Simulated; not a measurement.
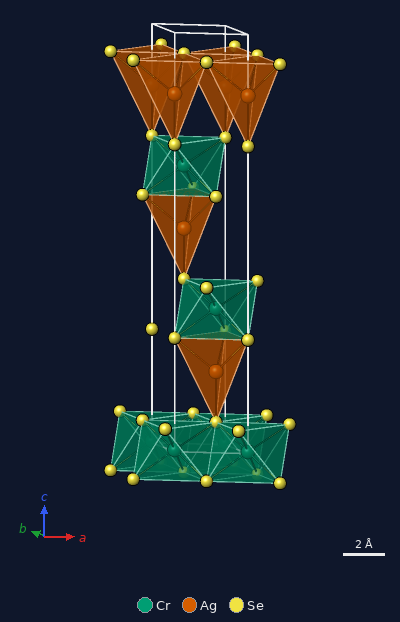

Fig. 1: The input geometry (polyhedral view of the cell 3 times as large as that of the calculation, set on its symmetry axes, seen slightly off an axis; polyhedra are completed across the faces of the cell). An atom can appear more than once, as a periodic image.

## CrAgSe2: density-of-states calculation (part 1 of 2)

System: CrAgSe2 (R3m, 4 atoms in the cell).
Method: DFT PBE, spin-orbit coupling, plane waves, PAW.

The structure derives from an entry of the Crystallography Open Database.

## Log
```
Warning: output.stress: scf.convergence.dr2_threshold = 1e-7 eV (the SCF's general default) is looser than the 4e-10 eV advised for a printed stress (1e-10 eV for each atom of the cell: 4). What an SCF threshold leaves in a stress goes as its square root, and in the free energy as the threshold itself, and one threshold admits the most on a small cell: of the crystals measured, under no hybrid functional and no lock of the moments, on runs that ended without the residual-converged pass, on stresses that held no estimate of that error, the worst erred by over 100 MPa in a component at 1e-7 eV an atom and by under 5 at 1e-10. Set scf.convergence.dr2_threshold to 4e-10 eV or tighter. The threshold is an SCF's pass mark: one that does not reach it within its budget of iterations ends unconverged, or closes short of it on a stop that the run arms, and scf.convergence.dr2_threshold's page says what that costs each kind of run
basis.fft_grid_basis auto: the FFT boxes are laid along the combinations [[1, -1, 0], [0, 1, 0], [0, -1, 1]] of the cell's own vectors, 3.754, 7.354 and 3.754 Å long. The dense box has 27×50×27 points. Along the cell's own vectors, as sized, it would have 50×50×50, 3.43 times as many. Of the 3 symmetry operations that the crystal satisfies within crystal.symmetry.tolerance (time reversal apart; of a slab, those that keep its plane) the dense box along the cell's own vectors carries 3, and the one as laid loses 2 of those. basis.fft_grid_basis: typed keeps the cell's own vectors: state it where this run's energies or levels are differenced outside the engine with another run's, or held beside a run that keeps those vectors. Those combinations have planes normal to reciprocal vector 3, as the cell's own vectors have. Each planar average written beside output.write_density, output.write_potential has a row for each plane of the box: 27. The volumetric files lie along those combinations, not along the cell's own vectors: a cube or XSF file states them, and fields.json those of NumPy files.
Engine: dft, aarch64-unknown-linux-gnu
Pseudopotentials: kind: paw_fr
Pseudopotential: Cr, paw_fr, valence charge 14, recommended cutoff 420 eV (normal), Cr.paw#standard-fr
Pseudopotential: Ag, paw_fr, valence charge 19, recommended cutoff 420 eV (normal), Ag.paw#standard-fr
Pseudopotential: Se, paw_fr, valence charge 16, recommended cutoff 420 eV (normal), Se.paw#standard-fr
Functional definition: PBE
  parameter kappa = 0.804
  parameter beta = 0.06672455060314922
  exchange = pbe_x(kappa = kappa, mu = beta*pi^2/3)
  correlation = pbe_c(beta = beta)
Crystal: 4 atoms, lattice volume = 85.773 Å³
Basis set: ecut = 420 eV, 1691 PW (Γ), FFT grids on a1−a2, a2, −a2+a3, exchange–correlation on 54×100×54 points (8 copies of the dense FFT grid, shifted against one another)
Bands: 78, of which v1, the nominal top of the filled ones, is band 65 counted from 1 (64 counted from 0)
Symmetry: 3 space group operations + 3 with time reversal
Magnetic group: BNS 160.67 (UNI 1297), of the structure as read, at distance tolerance 4.4e-5 Å
k-points: 180 of 1000 (time reversal used)
Projection manifold: j_resolved (fully-relativistic pseudo-atomic orbitals)
Non-local potential: Cr, projectors of the file, l = 0: 3, l = 1: 4, l = 2: 6, l = 3: 2
Non-local potential: Ag, projectors of the file, l = 0: 3, l = 1: 4, l = 2: 4, l = 3: 2
Non-local potential: Se, projectors of the file, l = 0: 2, l = 1: 4, l = 2: 6, l = 3: 2
PAW form: soft (Blöchl's): semilocal exchange-correlation on the pseudo side does not see the compensation charge
PAW one-centre angular grid: Cr, 590 points (default); XC on 64 Gauss nodes
PAW one-centre angular grid: Ag, 590 points (default); XC on 96 Gauss nodes
PAW one-centre angular grid: Se, 590 points (default); XC on 96 Gauss nodes
Initial density: superposition of atomic densities (chi_scale 0.1, normalization cell, long waves kept (reshape's long-wave potential 0.11 eV rms))
Starting moments: Σ|m| = 3 μB on 1 of 4 sites
Initial wavefunctions: pseudopotential atomic-orbital guess
Functional: x = pbe(κ = 0.804, μ = 0.2195149727645171), c = pbe(β = 0.06672455060314922)
SCF iter   1: F=—  HF=-21911.442048 eV  |F-HF|=—  |Δ(HF+E_count)|=         —  Δρ=8.41e-2  dr2=1.41e1  dr2_m=1.28e-1  ethr=3.10e-3  |M|=2.91e0 ∫|m|=3.26e0 μB  |m|>n=0.0e0 m-floor=0.0e0 τ_xc=2.1e-15 mc-row=0.0e0  β_m=1.00  ⟨swp⟩=7.3  Hψ=62761  notcnv=0  defer=78
preconditioner: auto → Kerker (q_TF=auto, 2.605 Å⁻¹)  [metal: Δε(μ)=0.001 eV  Ē_g=7.155 eV  σ=0.050 eV  W_gap=0.02  n_scr=28 (ndim 8)  ℏωp=21.6 eV  f_vac=0.058  D(μ)=1.56/eV (n_scr^D=4)]
spin=Noncollinear: Kerker preconditioning applied to the charge; magnetization (m_x, m_y, m_z) channels mix plain (no charge-response kernel on spin).
SCF iter   2: F=—  HF=-21910.989001 eV  |F-HF|=—  |Δ(HF+E_count)|=   4.53e-1  Δρ=3.81e-2  dr2=1.69e0  dr2_m=3.58e-2  ethr=3.10e-3  |M|=3.00e0 ∫|m|=3.37e0 μB  |m|>n=0.0e0 m-floor=0.0e0 τ_xc=1.1e-3 mc-row=0.0e0  β_m=1.00  ⟨swp⟩=3.0  Hψ=29967  notcnv=0  defer=1001
preconditioner: auto → Resta (q_TF=auto, 2.605 Å⁻¹)  ε∞=8.9  [insulator: Δε(μ)=0.401 eV  Ē_g=7.706 eV  σ=0.050 eV  W_gap=1.00  n_scr=28 (ndim 8)  ℏωp=21.6 eV  f_vac=0.055  D(μ)=0.00/eV (n_scr^D=0)  ε∞_Penn≈8.9]
spin=Noncollinear: Resta preconditioning applied to the charge; magnetization (m_x, m_y, m_z) channels mix plain (no charge-response kernel on spin).
SCF iter   3: F=—  HF=-21910.837032 eV  |F-HF|=—  |Δ(HF+E_count)|=   1.52e-1  Δρ=2.18e-2  dr2=9.60e-1  dr2_m=7.05e-3  ethr=2.59e-3  |M|=3.00e0 ∫|m|=3.48e0 μB  |m|>n=0.0e0 m-floor=0.0e0 τ_xc=1.5e-3 mc-row=0.0e0  β_m=1.00  ⟨swp⟩=2.0  Hψ=17615  notcnv=0  defer=983
SCF iter   4: F=—  HF=-21910.672883 eV  |F-HF|=—  |Δ(HF+E_count)|=   1.64e-1  Δρ=1.01e-2  dr2=1.16e-1  dr2_m=7.85e-3  ethr=1.48e-3  |M|=3.00e0 ∫|m|=3.54e0 μB  |m|>n=0.0e0 m-floor=0.0e0 τ_xc=1.9e-3 mc-row=0.0e0  β_m=1.00  ⟨swp⟩=2.2  Hψ=21298  notcnv=0  defer=963
SCF iter   5: F=—  HF=-21910.662062 eV  |F-HF|=—  |Δ(HF+E_count)|=   1.08e-2  Δρ=5.62e-3  dr2=4.16e-2  dr2_m=1.81e-3  ethr=1.79e-4  |M|=3.00e0 ∫|m|=3.50e0 μB  |m|>n=0.0e0 m-floor=0.0e0 τ_xc=2.1e-3 mc-row=0.0e0  β_m=0.30  ⟨swp⟩=2.5  Hψ=23666  notcnv=0  defer=909
SCF iter   6: F=—  HF=-21910.669273 eV  |F-HF|=—  |Δ(HF+E_count)|=   7.21e-3  Δρ=2.87e-3  dr2=1.06e-2  dr2_m=9.70e-4  ethr=6.41e-5  |M|=3.00e0 ∫|m|=3.49e0 μB  |m|>n=0.0e0 m-floor=0.0e0 τ_xc=2.2e-3 mc-row=0.0e0  β_m=0.30  ⟨swp⟩=2.0  Hψ=15323  notcnv=0  defer=901
Mixer restart at iter 6: flushing history
spin-set hold released at iteration 6 (site moments contracting): the magnetisation degrees of freedom join the quasi-Newton model from the next iteration; the mixer history was flushed
SCF iter   7: F=—  HF=-21910.674151 eV  |F-HF|=—  |Δ(HF+E_count)|=   4.88e-3  Δρ=1.36e-3  dr2=1.93e-3  dr2_m=2.21e-4  ethr=1.63e-5  |M|=3.00e0 ∫|m|=3.49e0 μB  |m|>n=0.0e0 m-floor=0.0e0 τ_xc=2.3e-3 mc-row=0.0e0  β_m=0.45  ⟨swp⟩=2.0  Hψ=16131  notcnv=0  defer=901
SCF iter   8: F=—  HF=-21910.678864 eV  |F-HF|=—  |Δ(HF+E_count)|=   4.71e-3  Δρ=1.32e-3  dr2=1.12e-3  dr2_m=3.44e-4  ethr=2.98e-6  |M|=3.00e0 ∫|m|=3.48e0 μB  |m|>n=0.0e0 m-floor=0.0e0 τ_xc=2.5e-3 mc-row=0.0e0  β_m=0.68  ⟨swp⟩=2.0  Hψ=16548  notcnv=0  defer=901
SCF iter   9: F=—  HF=-21910.681370 eV  |F-HF|=—  |Δ(HF+E_count)|=   2.51e-3  Δρ=6.33e-4  dr2=1.75e-4  dr2_m=7.87e-5  ethr=1.73e-6  |M|=3.00e0 ∫|m|=3.46e0 μB  |m|>n=0.0e0 m-floor=0.0e0 τ_xc=2.8e-3 mc-row=0.0e0  β_m=0.84  ⟨swp⟩=2.0  Hψ=19978  notcnv=0  defer=901
SCF iter  10: F=—  HF=-21910.681544 eV  |F-HF|=—  |Δ(HF+E_count)|=   1.74e-4  Δρ=1.60e-4  dr2=3.11e-5  dr2_m=2.57e-7  ethr=2.69e-7  |M|=3.00e0 ∫|m|=3.45e0 μB  |m|>n=0.0e0 m-floor=0.0e0 τ_xc=2.9e-3 mc-row=0.0e0  β_m=0.77  ⟨swp⟩=2.0  Hψ=22318  notcnv=0  defer=901
SCF iter  11: F=—  HF=-21910.681520 eV  |F-HF|=—  |Δ(HF+E_count)|=   2.39e-5  Δρ=4.89e-5  dr2=4.43e-6  dr2_m=2.55e-7  ethr=4.78e-8  |M|=3.00e0 ∫|m|=3.45e0 μB  |m|>n=0.0e0 m-floor=0.0e0 τ_xc=2.9e-3 mc-row=0.0e0  β_m=0.88  ⟨swp⟩=2.0  Hψ=23616  notcnv=0  defer=901
SCF iter  12: F=—  HF=-21910.681524 eV  |F-HF|=—  |Δ(HF+E_count)|=   4.00e-6  Δρ=5.61e-5  dr2=4.00e-6  dr2_m=2.51e-7  ethr=6.81e-9  |M|=3.00e0 ∫|m|=3.45e0 μB  |m|>n=0.0e0 m-floor=0.0e0 τ_xc=2.9e-3 mc-row=0.0e0  β_m=0.94  ⟨swp⟩=2.0  Hψ=22306  notcnv=0  defer=901
iter 13 met the thresholds in force, and the SCF goes on: an eigenvalue changes by 1.29 meV, over its tolerance of 0.50 meV (output.eigenvalues, Limitations)
SCF iter  13: F=-21910.681524 eV  HF=-21910.681524 eV  |F-HF|=3.36e-8  |Δ(HF+E_count)|=   2.71e-7  Δρ=8.62e-6  dr2=6.71e-8  dr2_m=4.80e-9  ethr=1.54e-10  |M|=3.00e0 ∫|m|=3.45e0 μB  |m|>n=0.0e0 m-floor=0.0e0 τ_xc=2.9e-3 mc-row=0.0e0  β_m=0.87  ⟨swp⟩=13.7  Hψ=97860  notcnv=0
iter 14 met the thresholds in force, and the SCF goes on: an eigenvalue changes by 0.81 meV, over its tolerance of 0.50 meV (output.eigenvalues, Limitations)
SCF iter  14: F=-21910.681524 eV  HF=-21910.681524 eV  |F-HF|=1.55e-8  |Δ(HF+E_count)|=   5.93e-9  Δρ=4.87e-6  dr2=2.48e-8  dr2_m=4.66e-10  ethr=1.03e-10  |M|=3.00e0 ∫|m|=3.45e0 μB  |m|>n=0.0e0 m-floor=0.0e0 τ_xc=2.9e-3 mc-row=0.0e0  β_m=1.00  ⟨swp⟩=5.0  Hψ=76839  notcnv=0
Mixer restart at iter 14: flushing history
SCF iter  15: F=-21910.681523 eV  HF=-21910.681524 eV  |F-HF|=8.24e-7  |Δ(HF+E_count)|=   1.06e-7  Δρ=2.54e-5  dr2=8.47e-7  dr2_m=1.46e-8  ethr=3.81e-11  |M|=3.00e0 ∫|m|=3.45e0 μB  |m|>n=0.0e0 m-floor=0.0e0 τ_xc=2.9e-3 mc-row=0.0e0  β_m=1.00  ⟨swp⟩=2.0  Hψ=24847  notcnv=0  κ⁻¹=1.0e0(r=1)
SCF iter  16: F=-21910.681524 eV  HF=-21910.681524 eV  |F-HF|=1.83e-8  |Δ(HF+E_count)|=   1.00e-7  Δρ=3.63e-6  dr2=1.94e-8  dr2_m=3.14e-11  ethr=3.81e-11  |M|=3.00e0 ∫|m|=3.45e0 μB  |m|>n=0.0e0 m-floor=0.0e0 τ_xc=2.9e-3 mc-row=0.0e0  ⟨swp⟩=5.1  Hψ=77866  notcnv=0
SCF 1 converged in 16 iterations: F = -21910.681524 eV  dr2 = 1.94e-8
  greatest PAW one-centre occupation: 1.000 electrons in one spin orbital (limit 2), on the Ag atom at site 1 (counted from 0), in its partial waves of l = 0
```

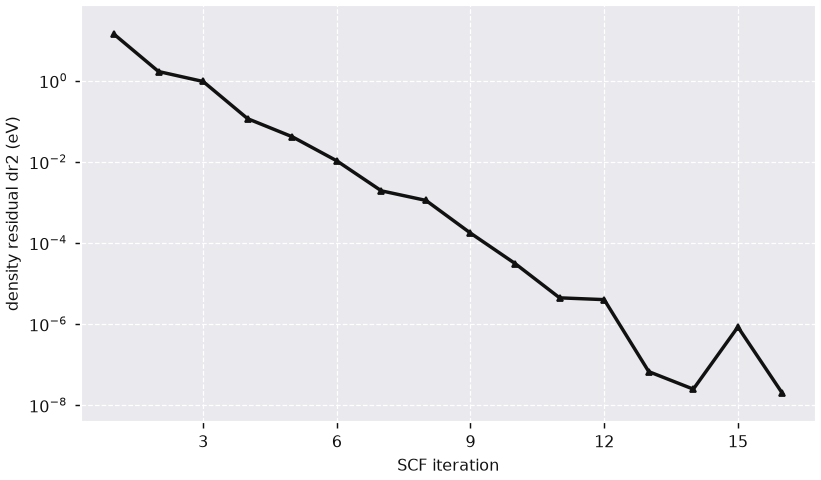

Fig. 2: Convergence of the self-consistent field: density residual dr2 against the SCF iteration. The residual comes down, with one marked jump up, by a factor of about 30, at step 15.

```
SCF converged after 16 iterations
an eigenvalue changed by more than its tolerance at an iteration that met the thresholds in force, so the SCF went on 2 times, its first undamped step at iteration 14: the last check found none over its tolerance
Magnetization: |M| = 2.9994 μB,  M = (-0.0000, -0.0000, +2.9994) μB
Absolute magnetization: 3.4452 μB (∫|m|, with the PAW one-centre terms)
  site 0: m = (-0.0000, +0.0000, +2.8318) μB, |m| = 2.8318 μB  (R = 1.04 Å)
  site 1: m = (+0.0000, -0.0000, -0.0025) μB, |m| = 0.0025 μB  (R = 1.05 Å)
  site 2: m = (+0.0000, -0.0000, -0.0916) μB, |m| = 0.0916 μB  (R = 1.04 Å)
  site 3: m = (+0.0000, +0.0000, -0.0547) μB, |m| = 0.0547 μB  (R = 1.07 Å)
Free energy (F): -21910.681524 eV
Harris-Foulkes:  -21910.681524 eV  (|F-HF|=1.83e-8)
Internal energy: -21910.681523 eV  (E = F + TS)
E sigma→0 (E₀):  -21910.681524 eV
Entropy (-TS):   -0.000001 eV (-0.000 meV/atom)
Fermi energy:    10.597669 eV
--- Per-component energies (eV) ---
  E_band       = -1314.459647
  E_kinetic    = 1106.342278
  E_local      = -9395.996229  (includes V_loc(G=0)·N_el)
  E_nonlocal   = -1027.933689
  E_hartree    = 4414.472451
  E_xc         = -530.916005
  E_vxc        = -606.623521  (∫ρ·V_xc dr)
  E_paw        = -8926.766171  (= ΣΔE_a)
  E_vpaw       = -219.190361  (= ΣTr[D̂ρ^β])
  E_aug_tail   = -0.000546  (compensation charges beyond the density's cutoff)
  E_ewald      = -7549.883612
  E_smearing   = -0.000001  (= −TS)
  E_closure    = 0.000000  (closes the sum)
  Σ components = -21910.681524   (vs F -21910.681524, Δ=0.00e0)
--- Forces (eV/Å), atoms counted from 1 ---
  atom   1  Cr    -0.00000000     0.00000000     0.00120787
  atom   2  Ag     0.00000000     0.00000000    -0.00207755
  atom   3  Se     0.00000000    -0.00000000    -0.00557834
  atom   4  Se     0.00000000    -0.00000000     0.00643341
  max |Σ_I F_I| component: 1.46e-5 eV/Å
--- Stress (GPa, compression-positive) ---
        0.008204      -0.000000       0.000000
        0.000000       0.008204      -0.000000
        0.000000      -0.000000      -0.027151
  P = ⅓ Tr σ = -0.0036 GPa (-0.036 kbar)
--- Band table (eV; the first three rows and the last of 180) ---
```

The PBE single point with spin-orbit coupling behind this (4 atoms in its input) took 3.6 min on 4 threads of Arm Neoverse V2, with a peak memory of 2.2 GiB. Command: `dft run input.yaml --threads 4 --pin off --max-ram 7168MiB --backend cpu --events-out ev --progress --plain --runs-dir out`. The host was shared, and the program was a development build.
